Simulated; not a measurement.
System: Te23W12S (cell with a defect).

The calculation's input:

```
crystal:
  lattice:
    - [10.5280100487, -6.0783494356, 0.0]
    - [0.0, 12.1566988712, 0.0]
    - [0.0, 0.0, 17.3504280572]
  atoms:
    - { symbol: S, position: [-0.0025751399, 0.1668557075, 0.8952671712] }
    - { symbol: Te, position: [0.5, 0.1666666667, 0.8948511393] }
    - { symbol: Te, position: [0.3333333333, 0.3333333333, 0.8948511393] }
    - { symbol: Te, position: [0.1666666667, 0.5, 0.8948511393] }
    - { symbol: Te, position: [0.0, 0.6666666667, 0.8948511393] }
    - { symbol: Te, position: [0.8333333333, 0.3333333333, 0.8948511393] }
    - { symbol: Te, position: [0.6666666667, 0.5, 0.8948511393] }
    - { symbol: Te, position: [0.5, 0.6666666667, 0.8948511393] }
    - { symbol: Te, position: [0.3333333333, 0.8333333333, 0.8948511393] }
    - { symbol: Te, position: [0.1666666667, 0.0, 0.8948511393] }
    - { symbol: Te, position: [0.8333333333, 0.8333333333, 0.8948511393] }
    - { symbol: Te, position: [0.6666666667, 0.0, 0.8948511393] }
    - { symbol: Te, position: [0.0, 0.1666666667, 0.1051488607] }
    - { symbol: Te, position: [0.5, 0.1666666667, 0.1051488607] }
    - { symbol: Te, position: [0.3333333333, 0.3333333333, 0.1051488607] }
    - { symbol: Te, position: [0.1666666667, 0.5, 0.1051488607] }
    - { symbol: Te, position: [0.0, 0.6666666667, 0.1051488607] }
    - { symbol: Te, position: [0.8333333333, 0.3333333333, 0.1051488607] }
    - { symbol: Te, position: [0.6666666667, 0.5, 0.1051488607] }
    - { symbol: Te, position: [0.5, 0.6666666667, 0.1051488607] }
    - { symbol: Te, position: [0.3333333333, 0.8333333333, 0.1051488607] }
    - { symbol: Te, position: [0.1666666667, 0.0, 0.1051488607] }
    - { symbol: Te, position: [0.8333333333, 0.8333333333, 0.1051488607] }
    - { symbol: Te, position: [0.6666666667, 0.0, 0.1051488607] }
    - { symbol: W, position: [-0.001954686, -0.0046749111, 0.0057034771] }
    - { symbol: W, position: [0.5, 0.0, 0.0] }
    - { symbol: W, position: [0.3333333333, 0.1666666667, 0.0] }
    - { symbol: W, position: [0.1733681669, 0.3349554093, 0.0022840237] }
    - { symbol: W, position: [0.0, 0.5, 0.0] }
    - { symbol: W, position: [0.8449110159, 0.1701231816, 0.0002892028] }
    - { symbol: W, position: [0.6666666667, 0.3333333333, 0.0] }
    - { symbol: W, position: [0.5, 0.5, 0.0] }
    - { symbol: W, position: [0.3333333333, 0.6666666667, 0.0] }
    - { symbol: W, position: [0.1666666667, 0.8333333333, 0.0] }
    - { symbol: W, position: [0.8333333333, 0.6666666667, 0.0] }
    - { symbol: W, position: [0.6666666667, 0.8333333333, 0.0] }
  host:
    lattice:
      - [3.5093366829, 0.0, 0.0]
      - [-1.7546683414, 3.0391747178, 0.0]
      - [0.0, 0.0, 17.3504280572]
    atoms:
      - { symbol: Te, position: [0.3333333333, 0.6666666667, 0.8948511393] }
      - { symbol: Te, position: [0.3333333333, 0.6666666667, 0.1051488607] }
      - { symbol: W, position: [0.0, 0.0, 0.0] }
basis:
  ecutwfc: 420
  xc_grid: 2
kpoints:
  mp_grid: { grid: [2, 2, 2], shift: [0.0, 0.0, 0.0] }
hamiltonian:
  xc: pbe
  dispersion: d3bj
scf:
  occupations: { method: gaussian, width: 0.01 }
output:
  forces: true
  stress: false
  eigenvalues: true
  charged_corrections:
    defect_position: [0.0, 0.16666667, 0.89485114]
    epsilon: [[8.4701, 0.0, 0.0], [0.0, 8.4701, 0.0], [0.0, 0.0, 1.5764]]
  write_density: true
  write_potential: true
  elf: true
  volumetric_format: npy
relax:
  adjacent_minimum: "off"
  f_tol: 0.025
  max_steps: 45
```

Launched as:

```sh
dft run input.yaml --threads 4 --pin off --max-ram 10240MiB --backend cpu --events-out ev --progress --plain --runs-dir out
```

The fields are those of the run's last geometry, not of the input's.

All numbers below come from DFT PBE+D3(BJ), scalar-relativistic, plane waves, PAW.

> What can the converged valence pseudo-density and electron localisation function tell about the bonding?

W–S (2.41 Å): ρ at the midpoint is about 0.62 e/Å³; the ELF peaks at about 0.85 in the valence shell of S, 0.8 Å from its nucleus, and is about 0.45 at the midpoint.
Te–W (2.73 Å): ρ is about 0.47 e/Å³ halfway; the ELF is about 0.60 at the midpoint.

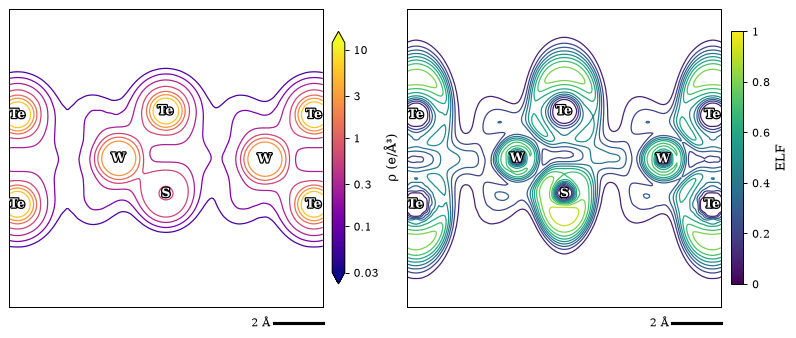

Computed valence pseudo-density and electron localisation function on the (100) plane of the calculation cell, a cut from vacuum to vacuum, in this order. 

Core electrons are frozen (PAW), and the valence fields are smoothed inside the atomic spheres.

Run time: the PBE+D3(BJ) relaxation behind this (36 atoms in its input) took 7.6 min of wall time on 4 threads of Intel Xeon 6975P-C (Granite Rapids), with a peak memory of 8 GiB. The machine was shared, and the program was a development build.
